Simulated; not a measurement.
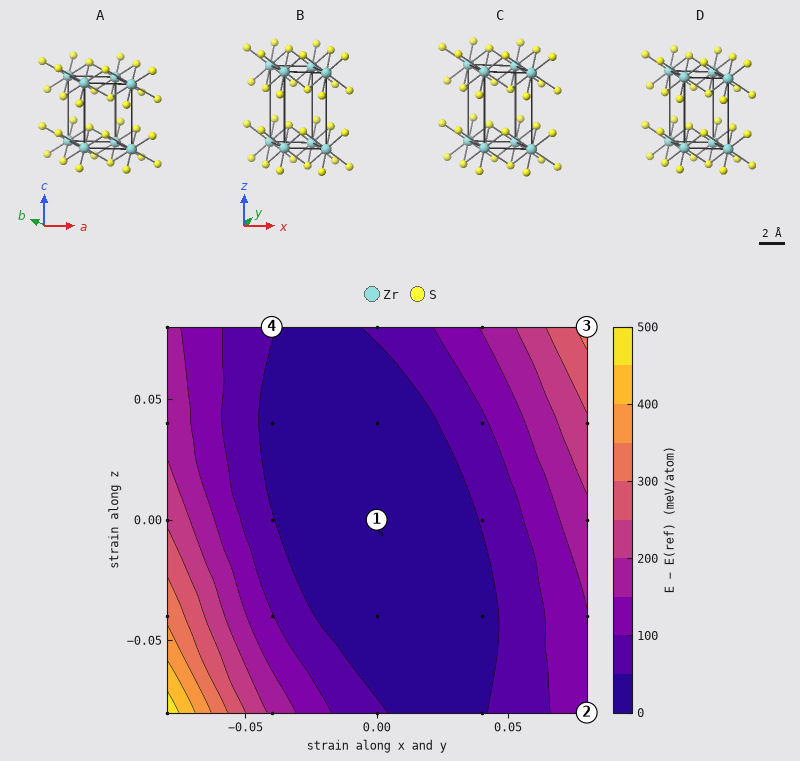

A scan of crystalline ZrS₂ (P-3m1): the cell is strained equally along x and y and separately along z, with the atoms kept at their fractional coordinates. x, y and z are the Cartesian axes of the input. The map is interpolated between the computed points (dots). The frames are shuffled; each belongs to one numbered point. The picture is a ball-and-stick view of the cell of the calculation, seen slightly off an axis.

Method: DFT PBEsol, scalar-relativistic, plane waves, PAW. (plane-wave cutoff 420 eV; k-point mesh 12 × 12 × 6; occupations gaussian; smearing width 0.05 eV; no spin polarisation). Energies (free energies at the smearing named) are counted from the cell as listed in its source, which wasn't relaxed.

> Which frame belongs to which numbered point?

Point 1 is frame D, at (0.000, 0.000) and 0 meV/atom; 2 is frame A, at (0.080, −0.080) and 132 meV/atom; 3 is frame C, at (0.080, 0.080) and 318 meV/atom; 4 is frame B, at (−0.040, 0.080) and 53 meV/atom. In pairs of (strain along x and y; strain along z): the lowest computed point lies at (0.000, 0.000) (0 meV/atom), the highest at (−0.080, −0.080) (486 meV/atom). The valley is tilted: raising the in-plane strain is made harder by raising the strain along z. Over the ranges scanned the energy rises more along the first axis, the in-plane strain. The pressure runs from −14.2 GPa at (0.080, 0.080) to 39.4 GPa at (−0.080, −0.080). The band gap on the mesh, 0.72 eV in the reference, closes at 3 of the 25 computed points.

Limits of the set-up: without a dispersion correction the spacing of layers or molecules that only dispersion holds together is unreliable.

Timing: 25 of the runs behind this (PBEsol single point; inputs of 3 atoms) needed 3.8 to 15 s of wall time each (median 5.4 s), on one thread of Arm Neoverse V2 or Intel Xeon at 2.5 GHz (Skylake/Cascade Lake). Launch command: `dft run input.yaml --threads 1 --pin off --max-ram 2560MiB --backend cpu --events-out ev --progress --plain --runs-dir out`. The hosts were shared, and the program was a development build.
